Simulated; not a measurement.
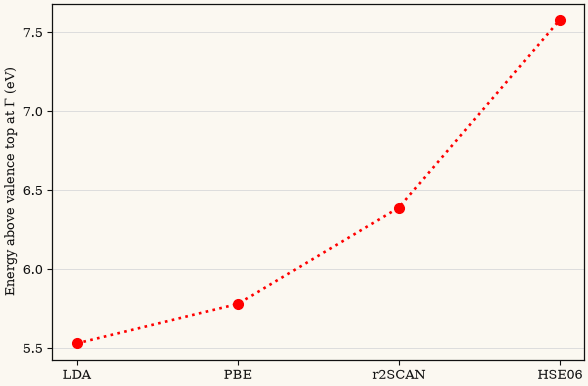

Lowest conduction level at Γ, counted from the valence-band top at Γ, by several methods on one cell of SiO2, space group Fddd (No. 70), 12 atoms in the primitive cell; a = 8.74 Å, b = 7.73 Å, c = 5.27 Å, α = 82.15°, β = 61.16°, γ = 36.69°. All runs are without spin-orbit coupling and carry no moments. The cell is at 5 GPa in PBE.

How do the methods rank at Γ?

Answer. From low to high: LDA 5.53, PBE 5.78, r2SCAN 6.39, HSE06 7.58 eV.

| method | program | Γ (eV) |
| --- | --- | --- |
| LDA | unnamed code | 5.53 |
| PBE | unnamed code | 5.78 |
| r2SCAN | unnamed code | 6.39 |
| HSE06 | unnamed code | 7.58 |

Settings. LDA: built-in PAW, 7×7×7 k mesh, 420 eV cutoff, Fermi-Dirac smearing of 0.05 eV. PBE: built-in PAW, 7×7×7 k mesh, 420 eV cutoff, Fermi-Dirac smearing of 0.05 eV. r2SCAN: built-in PAW, 7×7×7 k mesh, 500 eV cutoff, Fermi-Dirac smearing of 0.05 eV. HSE06: built-in PAW, 4×4×4 k mesh, 420 eV cutoff, Fermi-Dirac smearing of 0.05 eV.

These are four of the 5 methods that were run on this cell. The usual form of SiO2 is α-quartz. LDA, r2SCAN and HSE06: the PAW data sets were made with another functional. LDA, GGA and most meta-GGA functionals understate gaps.

Cost: 4 timed runs behind this (inputs of 12 atoms) took 8.2 to 44 s of wall time each, on 2 to 4 threads of various AMD EPYC, Arm Neoverse and Intel Xeon processors, plus one NVIDIA H100 GPU for one of the runs. The hosts were shared with other jobs. The program was a development build.
